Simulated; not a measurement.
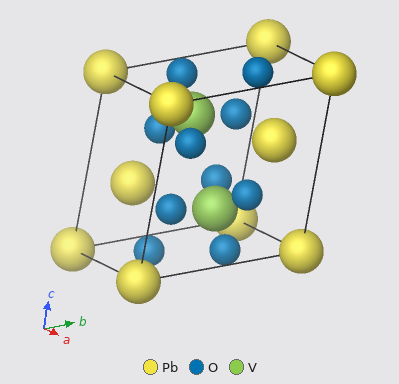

The crystal in a spheres-only representation, seen slightly off an axis. Thin lines show the cell (the run's own, in a reduced setting), with boundary atoms drawn in all their periodic places.

```xyz
13
Lattice="0.0000 3.2204 -4.9772 -2.3178 5.4563 0.0000 5.2636 5.4563 0.0000" Properties=species:S:1:pos:R:3 pbc="T T T"
Pb    0.0000    0.0000    0.0000
O    -1.5150    5.7973   -3.3098
O     4.4608    8.3357   -1.6673
O    -0.0114    6.4360   -1.2443
O     1.0733    5.3896   -3.5736
O    -0.0114    7.9432   -3.5736
O     2.9572    7.6970   -3.7329
O     2.9572    6.1899   -1.4036
O     1.8725    8.7434   -1.4036
Pb    1.4488   10.2767   -3.9419
Pb    1.4970    3.8563   -1.0352
V    -0.1206    6.3896   -2.9266
V     3.0665    7.7434   -2.0506
```

Calculation details: DFT, PAW plane waves, r2SCAN; an energy cutoff of 500 eV, k-points about 0.25 Å⁻¹ apart, Fermi-Dirac smearing of 0.1 eV, no spin polarisation.

Q: Give the Bader charge of each element.

A: V +2.24 e; Pb +1.51 e; O -1.15 to -1.06 e.

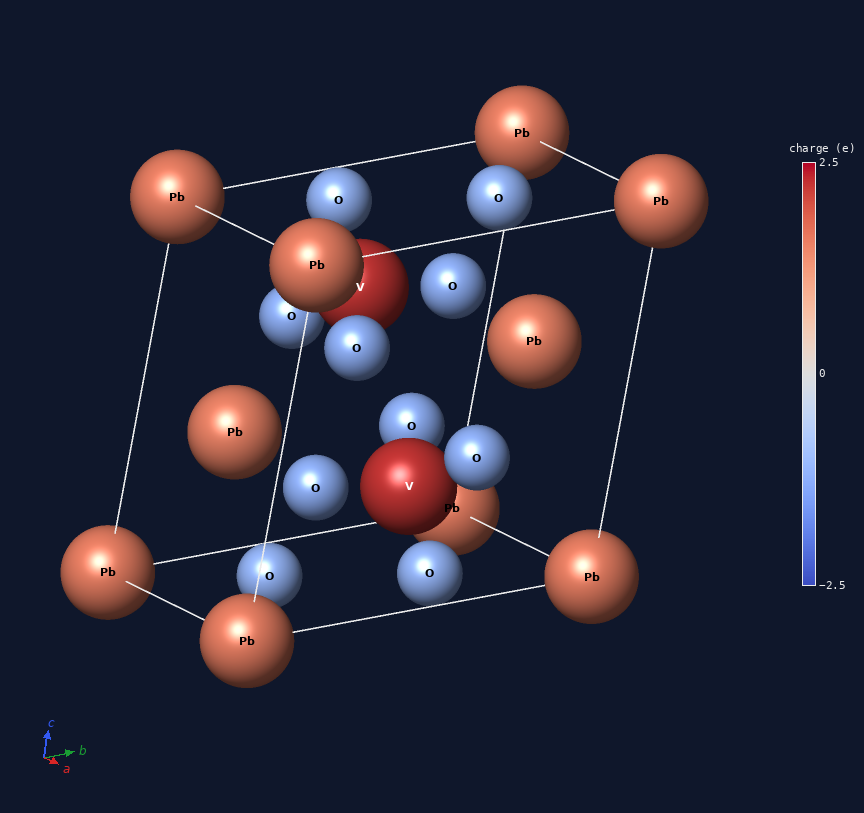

The atoms coloured by those charges.

The model is a structure as deposited in the Crystallography Open Database, scaled to 97.3 % of the listed volume; its atoms and cell weren't optimised. It was the input of a calculation with the program.

At this level of theory the cell isn't at rest (force components up to 5.8 eV/Å), so its distances can differ from those at equilibrium, the more so the softer the solid.

Cost: the run behind this (13 atoms in its input) took 2 min of wall time on one thread (processor not recorded). The program was a development build.
